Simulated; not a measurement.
A series of calculations on TiRh

### Relaxation

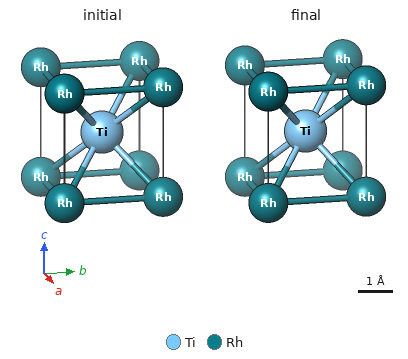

The structure of a crystal of TiRh (set up in P4/mmm) before (left) and after (right) a relaxation, at one scale.

Style: ball-and-stick. Shown: the cell of the calculation, slightly off an axis.

Method: DFT PBE, scalar-relativistic, plane waves, PAW.

Input file:
```yaml
crystal:
  lattice:
    - [2.988, 0.0, 0.0]
    - [0.0, 2.988, 0.0]
    - [0.0, 0.0, 3.35]
  atoms:
    - { symbol: Ti, position: [0.5, 0.5, 0.5] }
    - { symbol: Rh, position: [0.0, 0.0, 0.0] }
basis:
  ecutwfc: 420
kpoints:
  mp_grid: { grid: [14, 14, 12] }
hamiltonian:
  xc: pbe
scf:
  occupations: { method: gaussian, width: 0.1 }
output:
  forces: true
  stress: true
  eigenvalues: true
relax:
  adjacent_minimum: "off"
  f_tol: 0.005
  max_steps: 80
  cell: { stress_tol: 0.05 }
```

**Describe what moved and what it gained.**

No atom moves by more than 0.005 Å relative to the cell. The drawn cell changes as follows: a = b 2.988 → 2.966 Å (−0.7 %), c 3.350 → 3.407 Å (+1.7 %); the volume changes by +0.2 %. Some distances before and after: Rh2–Rh2 2.988 → 2.966 Å, Ti1–Ti1 2.988 → 2.966 Å, Ti1–Rh2 2.696 → 2.702 Å. The space group stays P4/mmm (No. 123). After 3 accepted moves (4 points after the start) the energy has fallen by 3.0 meV per cell of the calculation. All forces vanish by symmetry, so only the cell relaxes. Pressure: 0.48 GPa at the start and −0.01 GPa at the end. At 1 point the geometry stayed and the basis and grid were re-selected for the new cell (energy shift of less than 0.05 meV per cell of the calculation at most each time).

### Relaxation

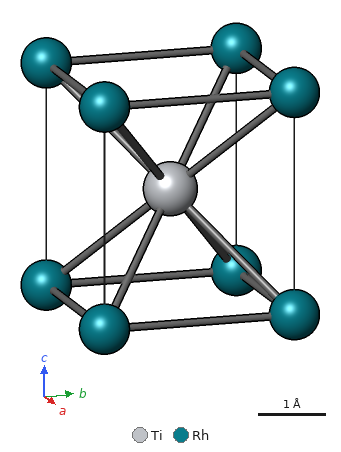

Starting structure of solid TiRh (set up in Pmmm). The picture is a ball-and-stick view of the cell of the calculation, seen slightly off an axis.

Case: uniaxial strain along a of -3.0 %; b, c and atoms relaxed.

Theory: DFT PBE, scalar-relativistic, plane waves, PAW.

Input file:
```yaml
crystal:
  lattice:
    - [2.8770288654, 0.0, 0.0]
    - [0.0, 2.9882542081, 0.0]
    - [0.0, 0.0, 3.4321461134]
  atoms:
    - { symbol: Ti, position: [0.5, 0.5, 0.5] }
    - { symbol: Rh, position: [0.0, 0.0, 0.0] }
basis:
  ecutwfc: 420
kpoints:
  mp_grid: { grid: [14, 14, 12] }
hamiltonian:
  xc: pbe
scf:
  occupations: { method: gaussian, width: 0.1 }
output:
  forces: true
  stress: true
  eigenvalues: true
relax:
  adjacent_minimum: "off"
  f_tol: 0.008
  max_steps: 40
  cell: { stress_tol: 0.015, fix: [a, angles] }
```

> Predict the outcome.

Over 3 accepted moves (4 points after the start) the energy falls by 0.4 meV per atom. All forces vanish by symmetry, so only the cell relaxes. Pressure: 3.13 GPa at the start and 1.95 GPa at the end. The SCF was repeated once at an unchanged geometry on a basis and grid sized afresh for the cell, which shifted the energy by less than 0.05 meV per atom at most. No atom moves by more than 0.005 Å relative to the cell. The volume changes by +0.6 %, with a unchanged at 2.877 Å, b 2.988 → 2.993 Å (+0.2 %), c 3.432 → 3.447 Å (+0.4 %). Among the contacts that change: Ti1–Rh2 2.692 → 2.698 Å, Rh2–Rh2 2.988 → 2.993 Å, Ti1–Ti1 2.988 → 2.993 Å.

### A change

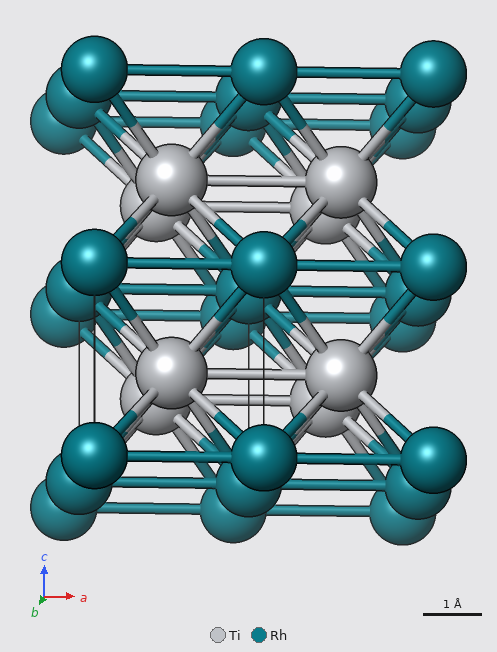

This is solid TiRh (set up in P4/mmm). The picture is a ball-and-stick view of the cell of the calculation, repeated 2 × 2 × 2 with one cell outlined, seen from a free direction.

Method: DFT PBE, scalar-relativistic, plane waves, PAW. Set-up: plane-wave cutoff 420 eV; k-point mesh 14 × 14 × 12; occupations gaussian; smearing width 0.1 eV; no spin polarisation.

Now this is done to it. Uniaxial strain along a, −2.0 %, is applied. The b and c axes and the atoms are relaxed.

Input file:
```yaml
crystal:
  lattice:
    - [2.9066889568, 0.0, 0.0]
    - [0.0, 2.9808391853, 0.0]
    - [0.0, 0.0, 3.4236296218]
  atoms:
    - { symbol: Ti, position: [0.5, 0.5, 0.5] }
    - { symbol: Rh, position: [0.0, 0.0, 0.0] }
basis:
  ecutwfc: 420
kpoints:
  mp_grid: { grid: [14, 14, 12] }
hamiltonian:
  xc: pbe
scf:
  occupations: { method: gaussian, width: 0.1 }
output:
  forces: true
  stress: true
  eigenvalues: true
relax:
  adjacent_minimum: "off"
  f_tol: 0.008
  max_steps: 40
  cell: { stress_tol: 0.015, fix: [a, angles] }
```

Question: What is the effect?

Answer: Energy change: +2.9 meV per atom. Pressure: 0.0 GPa before, 1.2 GPa after. The principal stresses (compression positive) are 3.5 GPa along a and none across it. The volume changes by −0.6 %, with a 2.966 → 2.907 Å (−2.0 %), b 2.966 → 2.986 Å (+0.7 %), c 3.407 → 3.433 Å (+0.8 %). The atoms keep their places relative to the cell (all moves are under 0.005 Å). Among the bonded contacts that change: Ti–Ti 2.966 → 2.907 to 2.986 Å, Rh–Rh 2.966 → 2.907 to 2.986 Å. The space group (tolerance 0.01 Å) goes from P4/mmm (No. 123) to Pmmm (No. 47).

Drawn alike, the variant:

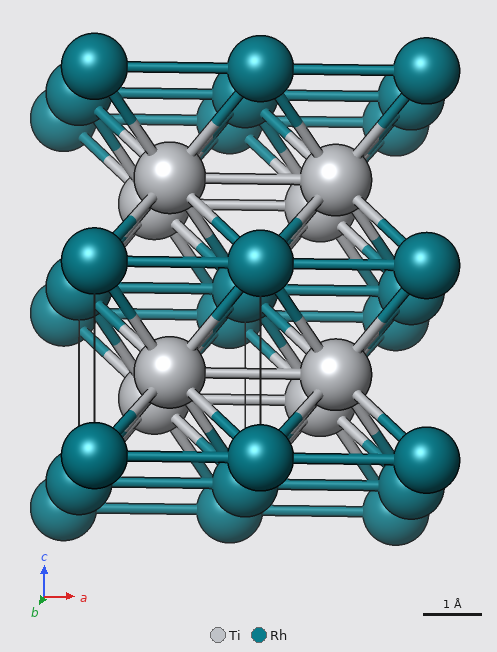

Wall-clock times with 2 atoms in the input, where recorded: PBE single point, 5.9 s; PBE cell relaxation (3 runs), 34 s to 2 min each. They ran on one thread of Arm Neoverse V2 (where recorded). This isn't a like-for-like benchmark. Some hosts were shared, so the times are rough. The program was a development build.
